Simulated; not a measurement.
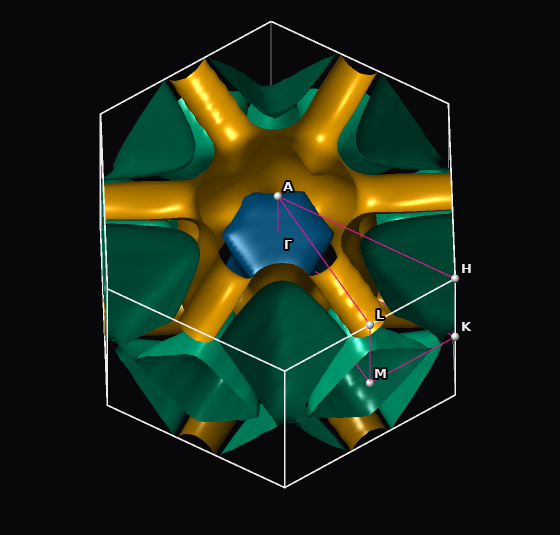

A computed Fermi surface in the first Brillouin zone. Each colour is one band. The brighter face of a sheet looks towards empty states.

**Which Bravais lattice has this zone?**

Hexagonal.

**What do the sheets look like?**

The blue sheet: one hole pocket centred at Γ (2.4 % of the zone).
The yellow sheet: an open network that joins neighbouring zones in all directions (the band is filled at K, H and M and empty at Γ, A and L).
The teal sheet: three electron pockets centred at M (each 4.1 % of the zone) and two open electron tubes parallel to Γ–A.
A pocket cut by a face of the zone is counted once with the part on the opposite face.

The surface was computed for BiPt in space group P6_3/mmc; other compounds with the same structure and electron count can look alike.

These are results of DFT PBE, spin-orbit coupling, plane waves, PAW; levels and slopes on a dense k mesh at the converged density, not measurements. Non-magnetic. With an inversion centre and no moment every band is doubly degenerate; a pair is shown and named once. Mesh 18×18×12, interpolated with the band slopes. The geometry was not relaxed (residual pressure 8 GPa).

Necks and pockets thinner than about two mesh steps aren't resolved, so separate pockets may in truth be joined.

The run behind this (4 atoms in its input) took 21 min (wall time) on one thread of Arm Neoverse N1, with a peak memory of 1.6 GiB. Launch command: `dft run input.yaml --threads 1 --pin off --max-ram 3072MiB --backend cpu --events-out ev --progress --plain --runs-dir out`. The host was shared, so the time is rough. The program was a development build.
